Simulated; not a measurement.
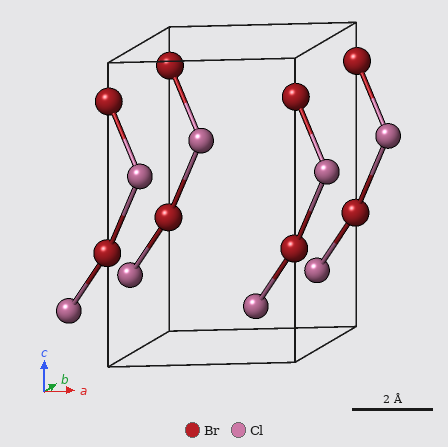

We look at a ball-and-stick model of the crystal slightly off an axis. The wireframe shows the simulation cell. Finite groups of bonded atoms are drawn whole.

The run was set up as follows:
```yaml
crystal:
  lattice:
    - [4.025536, -2.515069, 0.0]
    - [4.025536, 2.515069, 0.0]
    - [0.0, 0.0, 7.821123]
  atoms:
    - { symbol: Br, position: [0.993857, 0.006143, 0.373476] }
    - { symbol: Br, position: [0.006143, 0.993857, 0.873476] }
    - { symbol: Cl, position: [0.2534726042, 0.7465273958, 0.6524676146] }
    - { symbol: Cl, position: [0.6884606042, 0.3115393958, 0.1524676146] }
basis:
  ecutwfc: 420
kpoints:
  mp_grid: { grid: [6, 6, 4] }
hamiltonian:
  xc: pbesol
scf:
  occupations: { method: gaussian, width: 0.05 }
output:
  forces: true
  stress: true
  eigenvalues: true
```

Setup: unnamed code, DFT PBEsol, scalar-relativistic, plane waves, PAW; wavefunction cutoff 420 eV, Brillouin-zone sampling on a 6×6×4 mesh, Gaussian smearing of 0.05 eV, no spin polarisation.

What is the electronic character?

A semiconductor at this level, with a gap of 1.84 eV on the k-mesh (the true edges may lie between mesh points, so the gap can be somewhat smaller).

What is the pressure at this volume?

The computed pressure is 0.5 GPa (compressed: it would expand). The stress isn't hydrostatic: its largest component is 1.4 GPa in size.

Starting structure: a structure listed in the Materials Project. The cell was then strained or its atoms displaced on purpose. It was run through an electronic-structure code as a DFT input.

At this level of theory the cell isn't at rest (force components up to 1.3 eV/Å), so its distances can differ from those at equilibrium, the more so the softer the solid.

Timing: the PBEsol single point behind this (4 atoms in its input) took 3.7 s on one thread (processor not recorded). The program was a development build.
